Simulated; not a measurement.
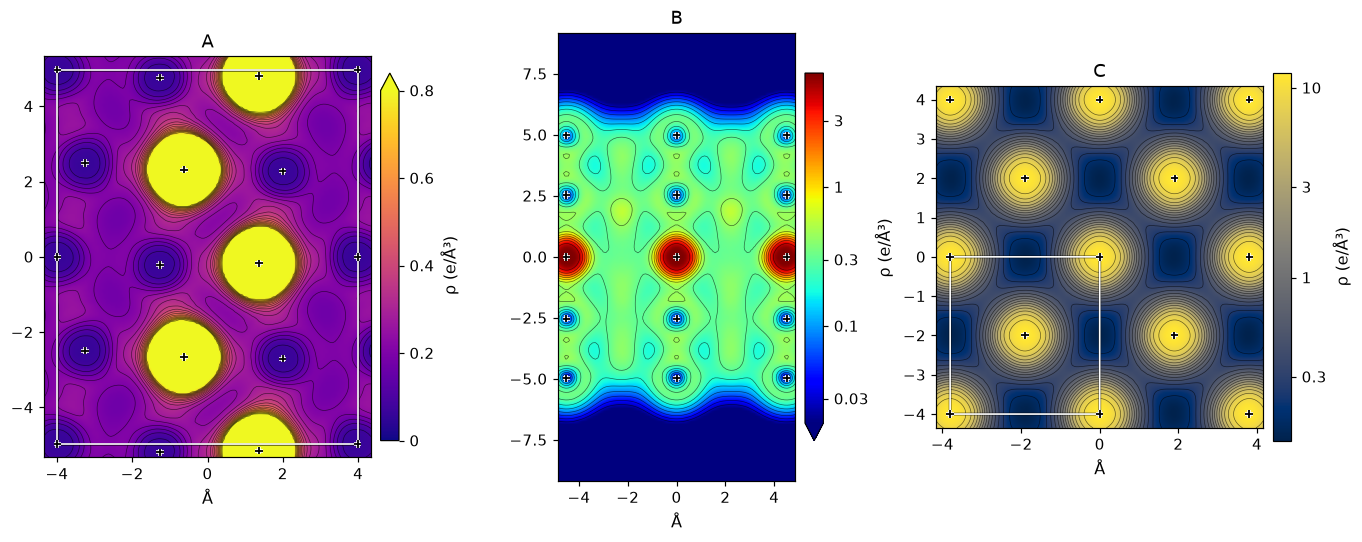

The valence pseudo-density of 3 systems, each on a plane through atoms (crosses mark nuclei in the plane).

Level of theory: DFT PBEsol, scalar-relativistic, plane waves, PAW.

System 1: Al$_{2}$Ru, the (011̄) plane of the conventional cell. Space group Fdd2; a cell that goes back to a database of computed crystals (as listed there, or changed since), not necessarily the ambient phase; not relaxed (largest force 0.3 eV/Å); computed without spin polarisation.

System 2: Pt, the (11̄0) plane of the conventional cell. Space group I4/mmm; changed on purpose from its base cell (band edges of the strained film's bulk); computed pressure about −3 GPa in this cell.

System 3: Si$_{12}$Mo$_{5}$ (slab), the (010) plane of the calculation cell, a cut from vacuum to vacuum. Computed without spin polarisation.

### Match each panel to its system.

Panel A is system 1, Al$_{2}$Ru: the plane holds Al and Ru. Al–Ru (2.53 Å): ρ at the midpoint is about 0.41 e/Å³. Panel B is system 3, Si$_{12}$Mo$_{5}$: the plane holds Si and Mo. Si–Si (2.45 Å): the density is about 0.42 e/Å³ at the midpoint. Panel C is system 2, Pt: the plane holds Pt. Pt–Pt (2.76 Å): ρ is about 0.38 e/Å³ halfway.

Wall-clock times: PBEsol single point (2 runs), 2.8 to 12 s each; PBEsol relaxation (17 atoms), 3.5 min. They ran on 2 threads of Intel Xeon 6975P-C (Granite Rapids). The times give a sense of scale, and aren't a controlled comparison. The hosts were shared with other jobs. The program was a development build.
